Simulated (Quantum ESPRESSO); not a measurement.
# SnPt (P6_3/mmc) in Quantum ESPRESSO: further runs

The runs below take SnPt through single point, equation of state, with LDA.

Everything below comes from runs of Quantum ESPRESSO 7.5. Logs are shortened: lines on timing, memory, paths and dates and some standing lists are left out, and cuts for length are marked.

## (1) The crystal as given

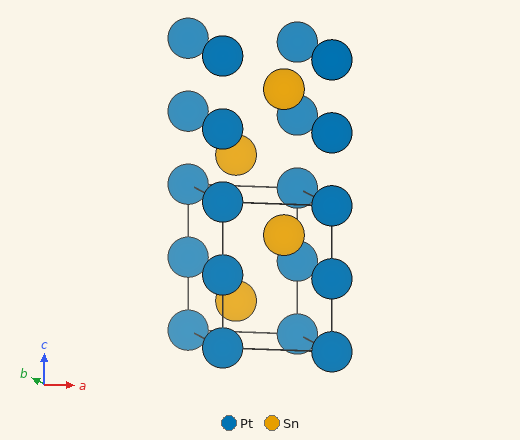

The structure, seen slightly off an axis (platinum blue, tin amber).

## (2) Single point, LDA, 18.63 Å³/atom

The input, pw.in:

```
&CONTROL
  calculation = 'scf'
  prefix = 'pwscf'
  outdir = './tmp'
  pseudo_dir = './pseudo'
  tprnfor = .true.
  tstress = .true.
  disk_io = 'nowf'
/
&SYSTEM
  ibrav = 0
  nat = 4
  ntyp = 2
  ecutwfc = 68
  ecutrho = 544
  nbnd = 40
  occupations = 'smearing'
  smearing = 'fd'
  degauss = 0.00367493
/
&ELECTRONS
  conv_thr = 8d-10
  electron_maxstep = 120
  mixing_beta = 0.5
/
ATOMIC_SPECIES
Pt   195.0840 pt_lda_v1.4.uspp.F.UPF
Sn   118.7100 sn_lda_v1.4.uspp.F.UPF
CELL_PARAMETERS angstrom
   4.0176744663    0.0000000000    0.0000000000
  -2.0088372331    3.4794081520    0.0000000000
   0.0000000000    0.0000000000    5.3294382245
ATOMIC_POSITIONS crystal
Pt     0.0000000000    0.0000000000    0.5000000000
Pt     0.0000000000    0.0000000000    0.0000000000
Sn     0.6666666667    0.3333333333    0.7500000000
Sn     0.3333333333    0.6666666667    0.2500000000
K_POINTS automatic
8 8 5 0 0 0
```

Potentials or basis: GBRV 1.5 LDA.

Run with:

```sh
$ OMP_NUM_THREADS=1 mpirun -n 2 pw.x -nk 2 -in pw.in > pw.out
```

pw.out:

```text
This program is part of the open-source Quantum ESPRESSO suite
     for quantum simulation of materials; please cite
         "P. Giannozzi et al., J. Phys.:Condens. Matter 21 395502 (2009);
         "P. Giannozzi et al., J. Phys.:Condens. Matter 29 465901 (2017);
         "P. Giannozzi et al., J. Chem. Phys. 152 154105 (2020);
     in publications or presentations arising from this work. More details at

     Message from routine setup:
     using ibrav=0 with symmetry is DISCOURAGED, use correct ibrav instead

     K-points division:     npool     =       2
     Subspace diagonalization in iterative solution of the eigenvalue problem:
     a serial algorithm will be used

     G-vector sticks info
     --------------------
     sticks:   dense  smooth     PW     G-vecs:    dense   smooth      PW
     Sum        2161    1069    313               107859    37997    5861

     Using Slab Decomposition

     bravais-lattice index     =            0
     lattice parameter (alat)  =       7.5923  a.u.
     unit-cell volume          =     502.7570 (a.u.)^3
     number of atoms/cell      =            4
     number of atomic types    =            2
     number of electrons       =        60.00
     number of Kohn-Sham states=           40
     kinetic-energy cutoff     =      68.0000  Ry
     charge density cutoff     =     544.0000  Ry
     scf convergence threshold =      8.0E-10
     mixing beta               =       0.5000
     number of iterations used =            8  plain     mixing
     Exchange-correlation=  SLA  PZ   NOGX NOGC
                           (   1   1   0   0   0   0   0)

     celldm(1)=   7.592304  celldm(2)=   0.000000  celldm(3)=   0.000000
     celldm(4)=   0.000000  celldm(5)=   0.000000  celldm(6)=   0.000000

     crystal axes: (cart. coord. in units of alat)
               a(1) = (   1.000000   0.000000   0.000000 )
               a(2) = (  -0.500000   0.866025   0.000000 )
               a(3) = (   0.000000   0.000000   1.326498 )

     reciprocal axes: (cart. coord. in units 2 pi/alat)
               b(1) = (  1.000000  0.577350 -0.000000 )
               b(2) = (  0.000000  1.154701  0.000000 )
               b(3) = (  0.000000 -0.000000  0.753865 )

     PseudoPot. # 1 for Pt read from file:
     pt_lda_v1.4.uspp.F.UPF
     Pseudo is Ultrasoft + core correction, Zval = 16.0
     Generated by new atomic code, or converted to UPF format
     Using radial grid of  985 points,  6 beta functions with:
                l(1) =   0
                l(2) =   0
                l(3) =   1
                l(4) =   1
                l(5) =   2
                l(6) =   2
     Q(r) pseudized with  8 coefficients,  rinner =    1.300   1.300   1.300
                                                       1.300   1.300

     PseudoPot. # 2 for Sn read from file:
     sn_lda_v1.4.uspp.F.UPF
     Pseudo is Ultrasoft + core correction, Zval = 14.0
     Generated by new atomic code, or converted to UPF format
     Using radial grid of  891 points,  6 beta functions with:
                l(1) =   0
                l(2) =   0
                l(3) =   1
                l(4) =   1
                l(5) =   2
                l(6) =   2
     Q(r) pseudized with  8 coefficients,  rinner =    1.350   1.350   1.350
                                                       1.350   1.350

     atomic species   valence    mass     pseudopotential
     Pt               16.00   195.08400     Pt( 1.00)
     Sn               14.00   118.71000     Sn( 1.00)

     24 Sym. Ops., with inversion, found (12 have fractional translation)

   Cartesian axes

     site n.     atom                  positions (alat units)
         1        Pt     tau(   1) = (   0.0000000   0.0000000   0.6632491  )
         2        Pt     tau(   2) = (   0.0000000   0.0000000   0.0000000  )
         3        Sn     tau(   3) = (   0.5000000   0.2886751   0.9948737  )
         4        Sn     tau(   4) = (  -0.0000000   0.5773503   0.3316246  )

     number of k points=    30  Fermi-Dirac smearing, width (Ry)=  0.0037
                       cart. coord. in units 2pi/alat
        k(    1) = (   0.0000000   0.0000000   0.0000000), wk =   0.0062500
        k(    2) = (   0.0000000   0.0000000   0.1507729), wk =   0.0125000
        k(    3) = (   0.0000000   0.0000000   0.3015458), wk =   0.0125000
        k(    4) = (   0.0000000   0.1443376   0.0000000), wk =   0.0375000
        k(    5) = (   0.0000000   0.1443376   0.1507729), wk =   0.0750000
        k(    6) = (   0.0000000   0.1443376   0.3015458), wk =   0.0750000
[... 22 lines left out ...]
        k(   29) = (   0.2500000   0.5773503   0.1507729), wk =   0.0750000
        k(   30) = (   0.2500000   0.5773503   0.3015458), wk =   0.0750000

     Dense  grid:   107859 G-vectors     FFT dimensions: (  60,  60,  80)

     Smooth grid:    37997 G-vectors     FFT dimensions: (  40,  40,  54)

     Initial potential from superposition of free atoms

     starting charge      56.9999, renormalised to      60.0000

     negative rho (up, down):  3.777E-01 0.000E+00
     Starting wfcs are   42 randomized atomic wfcs

     Self-consistent Calculation

     iteration #  1     ecut=    68.00 Ry     beta= 0.50
     Davidson diagonalization with overlap
     ethr =  1.00E-02,  avg # of iterations =  6.1

     negative rho (up, down):  3.374E-01 0.000E+00

     total energy              =    -737.41730656 Ry
     estimated scf accuracy    <       6.07116580 Ry

     iteration #  2     ecut=    68.00 Ry     beta= 0.50
     Davidson diagonalization with overlap
     ethr =  1.00E-02,  avg # of iterations =  2.0
[... 69 lines left out ...]
     iteration # 10     ecut=    68.00 Ry     beta= 0.50
     Davidson diagonalization with overlap
     ethr =  8.87E-12,  avg # of iterations =  2.0

     negative rho (up, down):  3.395E-01 0.000E+00

     End of self-consistent calculation

          k = 0.0000 0.0000 0.0000 (  4767 PWs)   bands (ev):

   -36.2870 -35.9866 -35.9866 -35.9479 -35.9479 -35.8959  -4.3717  -4.3717
    -4.3131  -4.3131  -4.2913  -4.2845  -4.2845  -4.2687  -4.2433  -4.2433
     5.1378  10.5110  10.5401  10.9783  11.3804  11.3804  12.6627  12.6627
    13.7214  13.7214  15.1451  15.1451  18.6264  19.0345  19.0345  21.0621
    22.1637  22.8826  22.8826  23.7112  24.0186  24.0186  26.5431  26.5432

          k = 0.0000 0.0000 0.1508 (  4719 PWs)   bands (ev):
[... 225 lines left out ...]
   -36.1534 -36.0328 -35.9762 -35.9752 -35.9640 -35.9632  -4.3433  -4.3299
    -4.3295  -4.2995  -4.2883  -4.2839  -4.2728  -4.2703  -4.2365  -4.2359
     8.5919   8.6485  10.8521  11.4319  11.6960  12.4044  12.8087  13.0566
    13.3182  13.7159  13.7832  13.9930  15.1845  15.6174  16.1634  16.9560
    22.7492  23.0574  24.5309  24.7311  25.8766  26.8818  27.1609  27.4942

     the Fermi energy is    17.2499 ev

!    total energy              =    -739.58827998 Ry
     estimated scf accuracy    <          5.4E-10 Ry
     smearing contrib. (-TS)   =      -0.00049470 Ry
     internal energy E=F+TS    =    -739.58778527 Ry

     The total energy is F=E-TS. E is the sum of the following terms:
     one-electron contribution =    -171.43018291 Ry
     hartree contribution      =     135.08010037 Ry
     xc contribution           =    -198.95713933 Ry
     ewald contribution        =    -504.28056340 Ry

     convergence has been achieved in  10 iterations

     negative rho (up, down):  3.395E-01 0.000E+00

     Forces acting on atoms (cartesian axes, Ry/au):

     atom    1 type  1   force =     0.00000000    0.00000000    0.00000000
     atom    2 type  1   force =     0.00000000    0.00000000    0.00000000
     atom    3 type  2   force =     0.00000000    0.00000000    0.00000000
     atom    4 type  2   force =    -0.00000000    0.00000000    0.00000000

     Total force =     0.000000     Total SCF correction =     0.000000

     Computing stress (Cartesian axis) and pressure

     negative rho (up, down):  3.395E-01 0.000E+00
          total   stress  (Ry/bohr**3)                   (kbar)     P=       87.87
   0.00058261  -0.00000000   0.00000000           85.70       -0.00        0.00
  -0.00000000   0.00058261  -0.00000000           -0.00       85.70       -0.00
   0.00000000   0.00000000   0.00062677            0.00        0.00       92.20

=------------------------------------------------------------------------------=
   JOB DONE.
=------------------------------------------------------------------------------=
```

It took 56 s on 2 MPI ranks of Arm Neoverse V2, shared host; peak memory 0.6 GiB.

Results:

| Quantity | Value |
| --- | --- |
| Free energy | -10062.6112 eV |
| Pressure | 8.8 GPa |
| Band gap on the k mesh | none (metal or under the smearing width) |

## (3) Single point, LDA, 19.02 Å³/atom

Changes to pw.in since step 2:

```diff
@@ -29,5 +29,5 @@
 CELL_PARAMETERS angstrom
-   4.0176744663    0.0000000000    0.0000000000
-  -2.0088372331    3.4794081520    0.0000000000
-   0.0000000000    0.0000000000    5.3294382245
+   4.0459688807    0.0000000000    0.0000000000
+  -2.0229844403    3.5039118336    0.0000000000
+   0.0000000000    0.0000000000    5.3669707162
 ATOMIC_POSITIONS crystal
```

Potentials or basis: GBRV 1.5 LDA.

Run with:

```sh
$ OMP_NUM_THREADS=1 mpirun -n 2 pw.x -nk 2 -in pw.in > pw.out
```

Run time: 66 s. Hardware: 2 MPI ranks of Arm Neoverse V2, shared host; peak memory 0.62 GiB.

The run converged. Its results:

```yaml
Free_energy: -10062.6806 eV
Pressure: 4.7 GPa
Band_gap_on_the_k_mesh: none (metal or under the smearing width)
```

## (4) Single point, LDA, 19.42 Å³/atom

Changes to pw.in since step 3:

```diff
@@ -29,5 +29,5 @@
 CELL_PARAMETERS angstrom
-   4.0459688807    0.0000000000    0.0000000000
-  -2.0229844403    3.5039118336    0.0000000000
-   0.0000000000    0.0000000000    5.3669707162
+   4.0738729961    0.0000000000    0.0000000000
+  -2.0369364980    3.5280775064    0.0000000000
+   0.0000000000    0.0000000000    5.4039854770
 ATOMIC_POSITIONS crystal
```

Run with:

```sh
$ OMP_NUM_THREADS=1 mpirun -n 2 pw.x -nk 2 -in pw.in > pw.out
```

Run time: 67 s. Hardware: 2 MPI ranks of Arm Neoverse V2, shared host; peak memory 0.62 GiB.

It converged, with:

```yaml
Free_energy: -10062.7116 eV
Pressure: 1.1 GPa
Band_gap_on_the_k_mesh: none (metal or under the smearing width)
```

## (5) Single point, LDA, 19.81 Å³/atom

Changes to pw.in since step 4:

```diff
@@ -29,5 +29,5 @@
 CELL_PARAMETERS angstrom
-   4.0738729961    0.0000000000    0.0000000000
-  -2.0369364980    3.5280775064    0.0000000000
-   0.0000000000    0.0000000000    5.4039854770
+   4.1014000000    0.0000000000    0.0000000000
+  -2.0507000000    3.5519165911    0.0000000000
+   0.0000000000    0.0000000000    5.4405000000
 ATOMIC_POSITIONS crystal
```

Run with:

```sh
$ OMP_NUM_THREADS=1 mpirun -n 2 pw.x -nk 2 -in pw.in > pw.out
```

Wall time 73 s (2 MPI ranks of Arm Neoverse V2, shared host); peak memory 0.62 GiB.

The run converged. Its results:

- Free energy: -10062.7092 eV
- Pressure: -2.1 GPa
- Band gap on the k mesh: none (metal or under the smearing width)

## (6) Single point, LDA, 20.21 Å³/atom

Changes to pw.in since step 5:

```diff
@@ -29,5 +29,5 @@
 CELL_PARAMETERS angstrom
-   4.1014000000    0.0000000000    0.0000000000
-  -2.0507000000    3.5519165911    0.0000000000
-   0.0000000000    0.0000000000    5.4405000000
+   4.1285623810    0.0000000000    0.0000000000
+  -2.0642811905    3.5754399031    0.0000000000
+   0.0000000000    0.0000000000    5.4765308514
 ATOMIC_POSITIONS crystal
```

Potentials or basis: GBRV 1.5 LDA.

Run with:

```sh
$ OMP_NUM_THREADS=1 mpirun -n 2 pw.x -nk 2 -in pw.in > pw.out
```

Wall time 75 s (2 MPI ranks of Arm Neoverse V2, shared host); peak memory 0.64 GiB.

Results (log left out):

| Item | Value |
| --- | --- |
| Free energy | -10062.6767 eV |
| Pressure | -5.0 GPa |
| Band gap on the k mesh | none (metal or under the smearing width) |

## (7) Single point, LDA, 20.61 Å³/atom

Changes to pw.in since step 6:

```diff
@@ -29,5 +29,5 @@
 CELL_PARAMETERS angstrom
-   4.1285623810    0.0000000000    0.0000000000
-  -2.0642811905    3.5754399031    0.0000000000
-   0.0000000000    0.0000000000    5.4765308514
+   4.1553719788    0.0000000000    0.0000000000
+  -2.0776859894    3.5986576959    0.0000000000
+   0.0000000000    0.0000000000    5.5120937365
 ATOMIC_POSITIONS crystal
```

Run with:

```sh
$ OMP_NUM_THREADS=1 mpirun -n 2 pw.x -nk 2 -in pw.in > pw.out
```

Wall time 80 s (2 MPI ranks of Arm Neoverse V2, shared host); peak memory 0.66 GiB.

Results (log left out):

| Item | Value |
| --- | --- |
| Free energy | -10062.6182 eV |
| Pressure | -7.4 GPa |
| Band gap on the k mesh | none (metal or under the smearing width) |

## (8) Single point, LDA, 21.00 Å³/atom

Changes to pw.in since step 7:

```diff
@@ -29,5 +29,5 @@
 CELL_PARAMETERS angstrom
-   4.1553719788    0.0000000000    0.0000000000
-  -2.0776859894    3.5986576959    0.0000000000
-   0.0000000000    0.0000000000    5.5120937365
+   4.1818400299    0.0000000000    0.0000000000
+  -2.0909200149    3.6215797005    0.0000000000
+   0.0000000000    0.0000000000    5.5472035604
 ATOMIC_POSITIONS crystal
```

Run with:

```sh
$ OMP_NUM_THREADS=1 mpirun -n 2 pw.x -nk 2 -in pw.in > pw.out
```

It took 81 s on 2 MPI ranks of Arm Neoverse V2, shared host; peak memory 0.66 GiB.

The run converged. Its results:

```
Free energy            : -10062.5367 eV
Pressure               : -9.6 GPa
Band gap on the k mesh : none (metal or under the smearing width)
```

## (9) Equation of state, LDA

Potentials or basis: GBRV 1.5 LDA.

This step only gathers the single runs of the series.

Results:

- Equilibrium volume: 19.58 Å³/atom
- Bulk modulus at fixed shape and positions: 160 GPa
- Pressure derivative of the bulk modulus: 5.3

Energy against volume, from the lowest point:
```csv
volume (Å³/atom),energy (meV/atom)
18.625,25.11
19.022,7.76
19.418,0.00
19.814,0.62
20.210,8.72
20.607,23.35
21.003,43.73
```

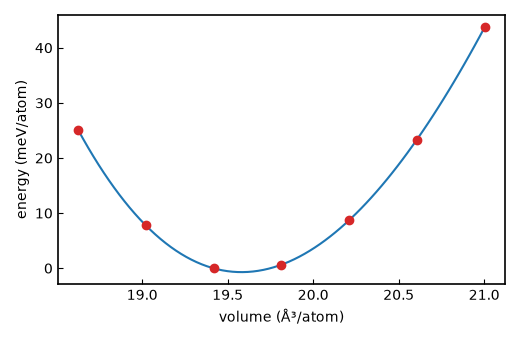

The points and the Birch-Murnaghan fit.

Caveat: the cell was scaled at fixed shape and fractional positions, which overstates the stiffness of a crystal with free parameters, most of all of layers and chains.
